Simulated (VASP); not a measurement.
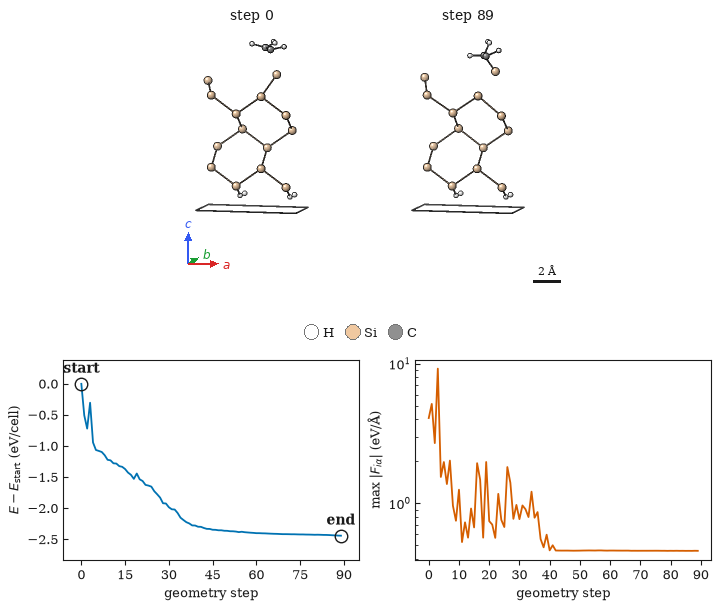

First and last geometry of a relaxation of a slab of composition Si7H4C, with the history of the run. Style: ball-and-stick. Shown: the cell of the calculation, outlined in the plane, without the vacuum (origin shifted), slightly off an axis.

The run lets the atoms move in a fixed cell. 10 atoms are held fixed.

Level of theory: VASP, Kohn-Sham DFT of a periodic cell, RPBE, VASP PAW PBE potentials, recommended.

Input
```
ALGO     = Normal         # electronic algorithm
DIPOL    = 0.5 0.5 0.501
EDIFF    = 1E-6           # SCF threshold, eV
EDIFFG   = -0.03          # ionic threshold
ENCUT    = 450            # plane-wave cutoff, eV
GGA      = RP             # functional
IBRION   = 2              # ionic algorithm
IDIPOL   = 3            
ISIF     = 2              # what is computed and relaxed
ISMEAR   = 0              # smearing method
KPAR     = 4            
LASPH    = T              # aspherical terms in the spheres
LCHARG   = F              # write CHGCAR
LDIPOL   = T            
LREAL    = Auto         
LWAVE    = F              # write WAVECAR
NCORE    = 2            
NELM     = 80             # most SCF steps
NSW      = 90             # ionic steps
PREC     = Normal         # precision mode
SIGMA    = 0.05           # smearing width, eV
```

Command:
```bash
cat potpaw_PBE.64/H/POTCAR potpaw_PBE.64/Si/POTCAR potpaw_PBE.64/C/POTCAR > POTCAR
mpirun -np 8 vasp_std > vasp.out
```

Did the run converge, and what did it change?

The relaxation stopped without meeting its thresholds, so the last structure isn't shown to be converged. The energy falls by 2.441 eV per cell of the calculation in 89 geometry steps. Largest force component: 4.1 eV/Å at the start, 0.46 eV/Å at the end. An H atom moves most: 0.92 Å at 18° to the normal (−c side). Largest moves by element: H 0.92 Å, C 0.67 Å, Si 0.37 Å. The lattice vectors keep their values. Near-neighbour distances that change, for instance: C–Si 2.891 → 1.942 Å, H–H 0.890 → 1.622 Å, C–Si 2.373 → 1.928 Å, Si–Si 2.549 → 2.840 Å. New near contacts form: C–Si (2.37 → 1.93 Å), C–Si (2.89 → 1.94 Å). Among the angles between lasting bonds that change: H–C–C 120.5° → 104.3°, H–C–C 120.5° → 105.0°, H–C–C 120.5° → 112.0°. It ran on 8 threads of Intel(R) Xeon(R) Platinum 8259CL CPU @ 2.50GHz (Skylake/Cascade Lake), with other jobs on the host.

Time and hardware: the RPBE relaxation behind this (24 atoms in its input) lasted 93 min of wall time on 8 MPI ranks of Intel Xeon Platinum 8259CL (Skylake/Cascade Lake). The machine was shared with other jobs.
